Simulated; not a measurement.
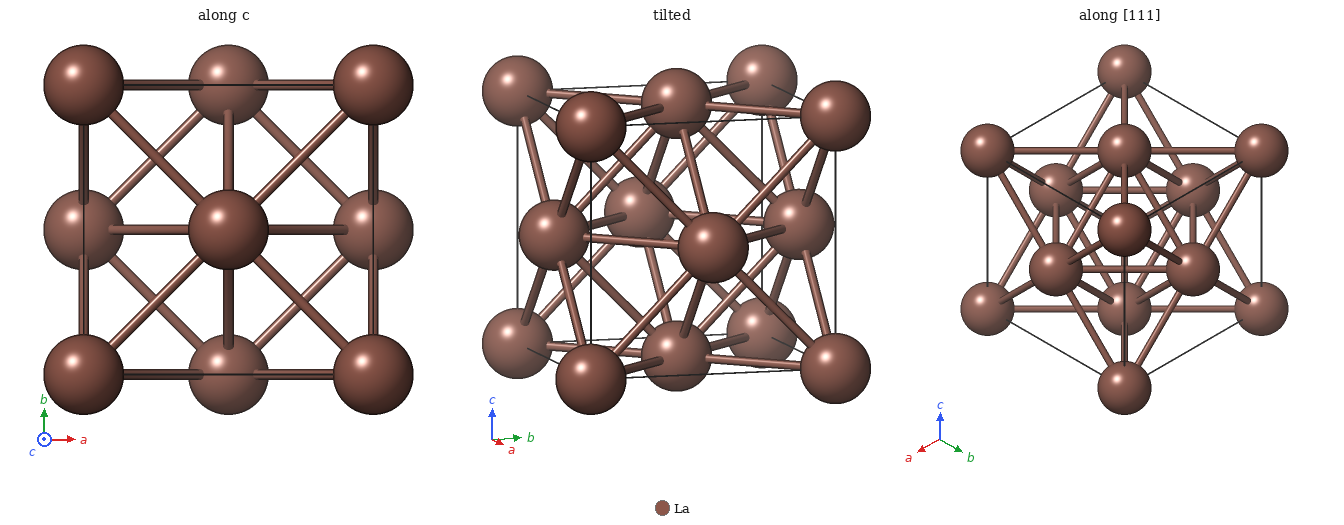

A ball-and-stick rendering, viewed along the c axis, slightly off an axis and along [111]. Thin lines show the conventional unit cell, with boundary atoms drawn in all their periodic places.

Give a description of the structure.

The element is lanthanum. It takes space group Fm-3m (No. 225) on a face-centred cubic lattice. In terms of structure types, this is face-centred cubic (Cu type). The cell holds four atoms. La is coordinated by twelve La in a cuboctahedral arrangement. The bonds build a three-dimensional framework.

The structure was taken from a structure listed in the Materials Project. The cell was then strained or its atoms displaced on purpose. It was run through an electronic-structure code as a DFT input.

Run time: the run behind this took 10 s on one thread (processor not recorded). The program was a development build.
